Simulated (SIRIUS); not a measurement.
## A series of single points on Sb

System: Sb (Pm-3m, 1 atom in the cell).
Method: Kohn-Sham DFT of a periodic cell, PBEsol, dojo-sr-pbesol-0.4.1-standard, no spin polarisation (SIRIUS 7.12.0).

The 7 runs differ only in the geometry, by an even scaling of the cell at fixed fractional positions. The structure derives from an entry of the Crystallography Open Database.

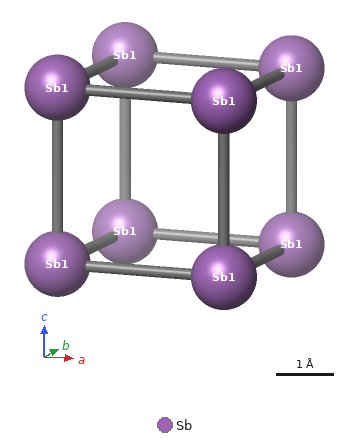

Figure 1. The structure of run 4 (ball-and-stick view of the cell of the calculation, seen slightly off an axis; atoms are numbered from 1 in the order of the input).

**Input of run 4**
```
{
  "control": {
    "processing_unit": "cpu",
    "verbosity": 2,
    "num_bands_to_print": 14,
    "print_forces": true,
    "print_stress": true
  },
  "parameters": {
    "electronic_structure_method": "pseudopotential",
    "xc_functionals": ["XC_GGA_X_PBE_SOL", "XC_GGA_C_PBE_SOL"],
    "gk_cutoff": 9.0,
    "pw_cutoff": 18.0,
    "ngridk": [8, 8, 8],
    "shiftk": [0, 0, 0],
    "smearing": "fermi_dirac",
    "smearing_width": 0.0018374661,
    "num_bands": 14,
    "num_mag_dims": 0,
    "num_dft_iter": 100,
    "energy_tol": 1e-08,
    "density_tol": 1e-06
  },
  "iterative_solver": {
    "type": "davidson",
    "min_tolerance": 1e-10
  },
  "mixer": {
    "type": "anderson",
    "beta": 0.7,
    "max_history": 8
  },
  "settings": {
    "tol_ne": 1e-10,
    "pseudo_grid_cutoff": 6.5
  },
  "unit_cell": {
    "lattice_vectors": [
      [5.971534553817, 0.0, 0.0],
      [0.0, 5.971534553817, 0.0],
      [0.0, 0.0, 5.971534553817]
    ],
    "atom_coordinate_units": "lattice",
    "atom_types": ["Sb"],
    "atom_files": {
      "Sb": "Sb.json"
    },
    "atoms": {
      "Sb": [
        [0.0, 0.0, 0.0]
      ]
    }
  }
}
```

Command:
```bash
upf_to_json Sb.upf
OMP_NUM_THREADS=1 sirius.scf --input=sirius.json --output=out.json --task=0
```

Lattice vectors (Å) and fractional positions of run 4:
```
   3.160000    0.000000    0.000000
   0.000000    3.160000    0.000000
   0.000000    0.000000    3.160000
Sb  0.000000  0.000000  0.000000
```

Run 3 differs from it as follows:
```diff
-      [5.971534553817, 0.0, 0.0],
-      [0.0, 5.971534553817, 0.0],
-      [0.0, 0.0, 5.971534553817]
+      [5.931455933153, 0.0, 0.0],
+      [0.0, 5.931455933153, 0.0],
+      [0.0, 0.0, 5.931455933153]
```

**Results, with one run withheld**

```csv
run,volume per atom (Å³),"free energy per atom, from the lowest run given (meV)",pressure (GPa)
1,29.661,0.00,−1.65
2,30.292,8.55,−2.80
3,30.923,?,?
4,31.554,37.97,−4.71
5,32.186,57.87,−5.50
6,32.817,80.68,−6.19
7,33.448,106.04,−6.79
```

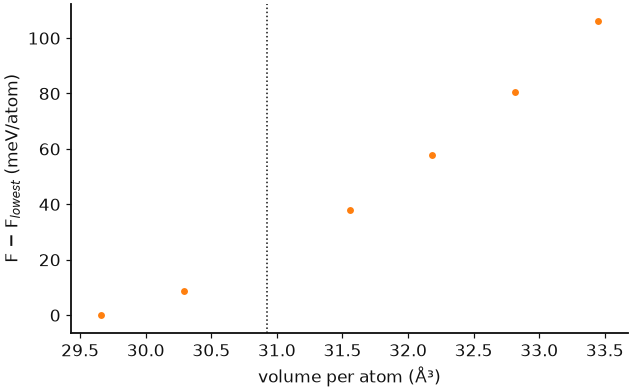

Figure 2. Free energy per atom of the runs given; the dotted line marks run 3.

Estimate the energy of run 3 from the others.

A cubic polynomial in V^(−2/3) (the Birch–Murnaghan form), fitted to the 6 runs given, misses them by at most 0.01 meV per atom. With x = V^(−2/3) − 0.10002 Å⁻², it reads F = 39.693 − 13984 x + 1.0961e+06 x² + 4.388e+06 x³ (meV per atom). At run 3 it gives 21.38 meV per atom, and the run itself gives 21.39. The slope of the fit gives a pressure −dF/dV of −3.75 GPa there, and the run prints −3.81 GPa. The two needn't agree exactly: the fit is approximate, and the printed stress is taken on a finite basis. The fit has no minimum inside this range.

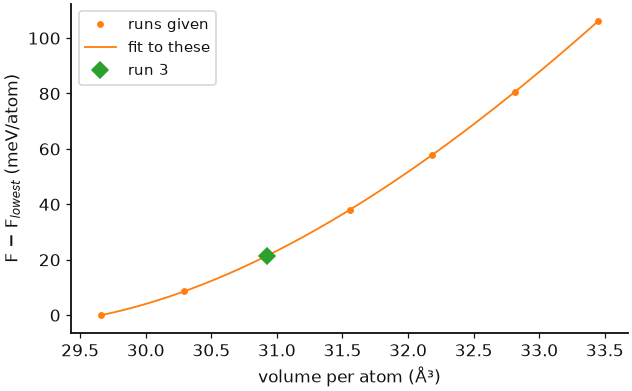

Figure 3. The fit and the withheld run.

**Some lines of the output (run 3)**
```
[...]
[find] Efermi                         :       0.35454036
[find] Total energy                   :     -90.78035573 (Ha),    -181.56071146 (Ry)
[find] Free energy (E-TS)             :     -90.78062082 (Ha),    -181.56124165 (Ry)
[find] Efermi                         :       0.35455202
[find] Total energy                   :     -90.78035577 (Ha),    -181.56071154 (Ry)
[find] Free energy (E-TS)             :     -90.78062086 (Ha),    -181.56124172 (Ry)
[find] Efermi                         :       0.35455170
[find] Total energy                   :     -90.78035578 (Ha),    -181.56071156 (Ry)
[find] Free energy (E-TS)             :     -90.78062087 (Ha),    -181.56124174 (Ry)
[find] Efermi                         :       0.35455041
[find] Efermi                         :       0.35455107
[find] Free energy (E-TS)             :     -90.78062087 (Ha),    -181.56124175 (Ry)
[find] Efermi                         :       0.35455115
[find] Efermi                         :       0.35455122
```

Time and hardware: 7 timed runs behind this (PBEsol single point) took 15 to 17 s of wall time each (median 16 s), on one thread of AMD EPYC 7R43 (Zen 3). The hosts were shared with other jobs.
